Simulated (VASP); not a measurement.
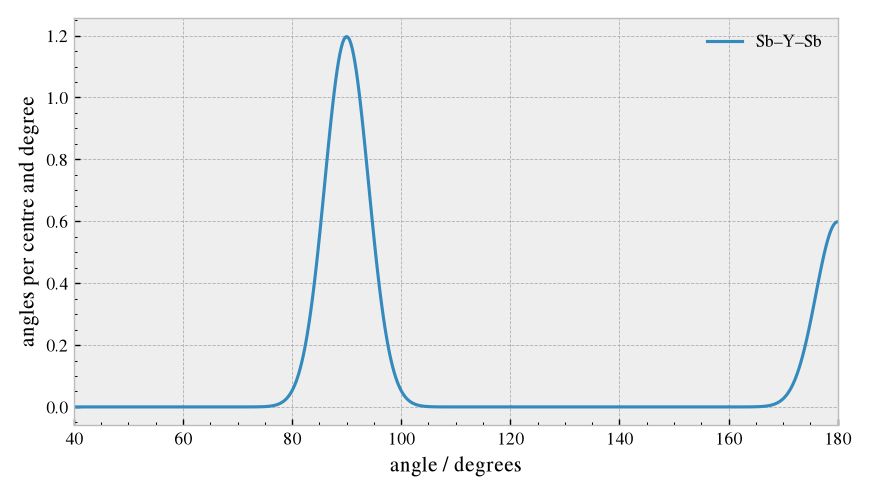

Bond-angle distributions computed from the structure of YSb; each angle is a Gaussian of σ = 4.0°. Bonds counted: Sb–Y up to 3.97 Å. Basis of the simulation: the end point of a relaxation with VASP Kohn-Sham DFT of a periodic cell, PBE, VASP PAW PBE potentials, minimal (VASP 6.6.1).

Q: Give the groups of angles for each curve.

A: Sb–Y–Sb: 90° (12 per centre); 180° (3 per centre)

Q: What coordination geometry do the angles point to, counting the bonds named above alone?

A: Y has 6 Sb neighbours in an octahedral arrangement.

The structure has space group Fm-3m (No. 225); other forms of this composition would give other results.

The PBE cell relaxation behind this (2 atoms in its input) took 1.7 min (wall time) on one MPI rank of AMD EPYC 9R45 (Zen 5). The command was `mpirun -np 1 vasp_std > vasp.out`. The host was shared with other jobs.
